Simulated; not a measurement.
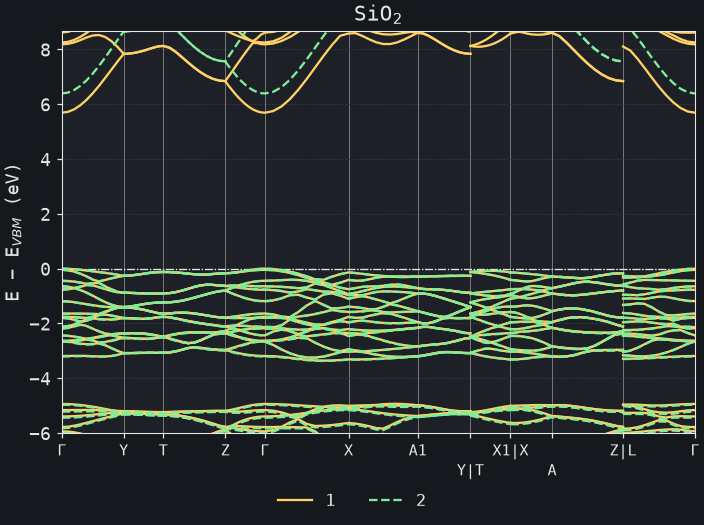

Band structures of SiO₂, space group Fddd, 12 atoms in the primitive cell (a = 8.74 Å, b = 7.73 Å, c = 5.27 Å, α = 82.15°, β = 61.16°, γ = 36.69°), by two methods on the same cell. Each is counted from its own valence-band top.

Q: Which curve is which? The methods: PBEsol, r2SCAN.

A: 1 is PBEsol; 2 is r2SCAN. PBEsol gives a gap of 5.69 eV along the path and r2SCAN gives a gap of 6.39 eV along the path.

Settings. PBEsol: built-in PAW, no spin polarisation, no spin-orbit coupling, 7×7×7 k mesh, 420 eV cutoff, Fermi-Dirac smearing of 0.05 eV. r2SCAN: built-in PAW, no spin polarisation, no spin-orbit coupling, 7×7×7 k mesh, 500 eV cutoff, Fermi-Dirac smearing of 0.05 eV.

In reduced coordinates of the cell that was run, Y is (0.5, 0, 0.5), T is (1, 0.5, 0.5), Z is (0.5, 0.5, 0), X is (0, 0.338, 0.338), A1 is (0.5, 0.213, 0.713), X1 is (1, 0.662, 0.662), A is (0.5, 0.787, 0.287) and L is (0.5, 0.5, 0.5). Bands are joined in order of energy. The PAW data sets were made with another functional. LDA, GGA and most meta-GGA functionals understate gaps. The usual form of SiO2 is α-quartz.

Wall times with 12 atoms in the input: r2SCAN band structure, 19 s on 4 threads of Intel Xeon 6975P-C (Granite Rapids); PBEsol band structure, 30 s on 4 threads of Arm Neoverse V2. This isn't a like-for-like benchmark. The hosts were shared, and the program was a development build.
